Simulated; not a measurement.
CaWO$_{4}$

```cif
data_structure
_symmetry_space_group_name_H-M 'P 1'
_symmetry_Int_Tables_number 1
_cell_length_a 6.9016
_cell_length_b 10.7526
_cell_length_c 4.9225
_cell_angle_alpha 90.000
_cell_angle_beta 130.951
_cell_angle_gamma 90.000
_cell_volume 275.90
loop_
_atom_site_label
_atom_site_type_symbol
_atom_site_fract_x
_atom_site_fract_y
_atom_site_fract_z
_atom_site_occupancy
Ca1 Ca 0.00000 0.37174 0.25000 1
Ca2 Ca 0.50000 0.87174 0.25000 1
Ca3 Ca 0.00000 0.62826 0.75000 1
Ca4 Ca 0.50000 0.12826 0.75000 1
W1 W 0.00000 0.89282 0.25000 1
W2 W 0.50000 0.39282 0.25000 1
W3 W 0.00000 0.10718 0.75000 1
W4 W 0.50000 0.60718 0.75000 1
O1 O 0.23692 0.03244 0.18879 1
O2 O 0.73692 0.53244 0.18879 1
O3 O 0.26308 0.53244 0.31121 1
O4 O 0.76308 0.03244 0.31121 1
O5 O 0.26308 0.46756 0.81121 1
O6 O 0.76308 0.96756 0.81121 1
O7 O 0.23692 0.96756 0.68879 1
O8 O 0.73692 0.46756 0.68879 1
O9 O 0.34232 0.28936 0.32962 1
O10 O 0.84232 0.78936 0.32962 1
O11 O 0.15768 0.78936 0.17038 1
O12 O 0.65768 0.28936 0.17038 1
O13 O 0.15768 0.21064 0.67038 1
O14 O 0.65768 0.71064 0.67038 1
O15 O 0.34232 0.71064 0.82962 1
O16 O 0.84232 0.21064 0.82962 1
```

Space group C2/c; computed pressure about 10 GPa in this cell.

Method: DFT PBEsol, scalar-relativistic, plane waves, PAW.

In a PAW calculation such maps are meaningful between the atoms, not at the nuclei.

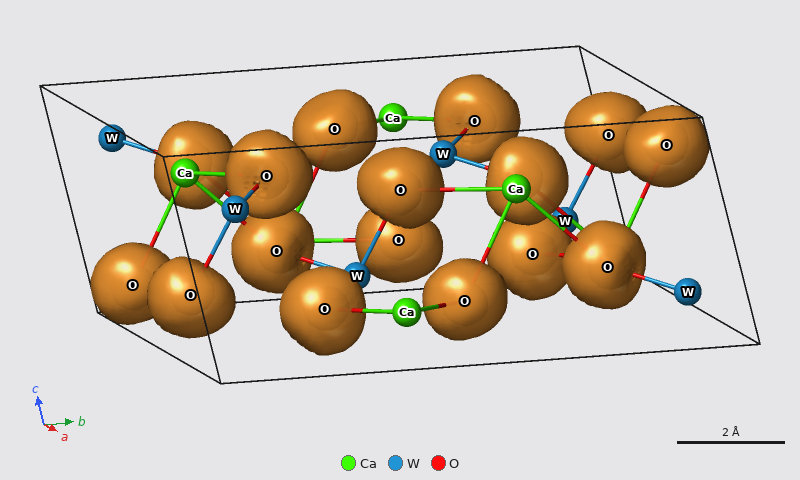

Figure 1. Isosurface of the ELF at 0.75 (orange), seen slightly off an axis. Core shells and regions of very low density are left out. Sticks mark near contacts.

> What do the ELF domains correspond to?

At this value the surface marks out 16 regions wrapped around O (the valence shell of each), counted in one cell of 24 atoms. Any copies at cell faces, edges or corners count once. Along the contacts the grid gives the following. W–O (1.77 Å): the ELF peaks at about 0.75 in the valence shell of O, 0.6 Å from its nucleus, and drops to about 0.35 between the two atoms. Ca–O (2.30 Å): the ELF peaks at about 0.85 in the valence shell of O, 0.6 Å from its nucleus, and drops to about 0.10 between the two atoms (a closed-shell, largely ionic contact).

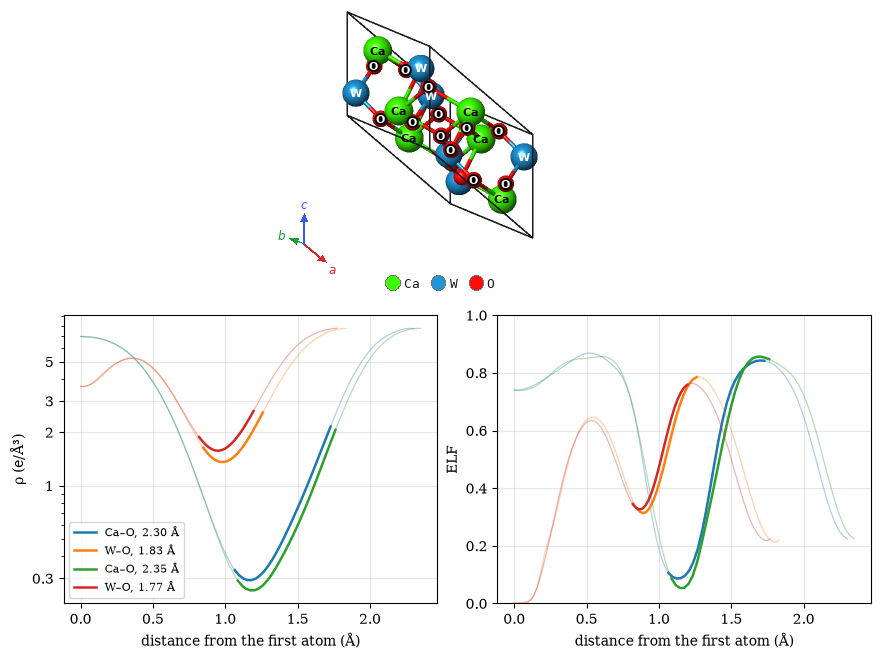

Figure 2. Valence electron density and electron localisation function along straight lines between neighbouring atoms. Thin, pale parts lie inside the atomic spheres. The structure is drawn too.

> Compare the contacts.

Ca–O (2.30 Å): ρ is about 0.29 e/Å³ halfway; the ELF peaks at about 0.85 in the valence shell of O, 0.6 Å from its nucleus, and drops to about 0.10 between the two atoms: a largely ionic contact.
W–O (1.83 Å): ρ at the midpoint is about 1.4 e/Å³; the ELF peaks at about 0.80 in the valence shell of O, 0.5 Å from its nucleus, and drops to about 0.30 between the two atoms.
Ca–O (2.35 Å): the density is about 0.26 e/Å³ at the midpoint; the ELF peaks at about 0.85 in the valence shell of O, 0.6 Å from its nucleus, and drops to about 0.05 between the two atoms; a largely ionic contact.
W–O (1.77 Å): ρ is about 1.6 e/Å³ halfway; the ELF peaks at about 0.75 in the valence shell of O, 0.6 Å from its nucleus, and drops to about 0.35 between the two atoms.

> Does the calculation give a band gap?

It is gapped, with a Kohn–Sham gap of 3.7 eV on the k-point mesh (the band edges may lie off the mesh, which would make the gap smaller).

The PBEsol cell relaxation behind this (12 atoms in its input) took 1.8 min of wall time on 8 threads of Arm Neoverse V2, with a peak memory of 1 GiB. The command was `dft run input.yaml --threads 8 --pin off --max-ram 16384MiB --backend cpu --events-out ev --progress --plain --runs-dir out`. The host was shared, so the time is rough. The program was a development build.
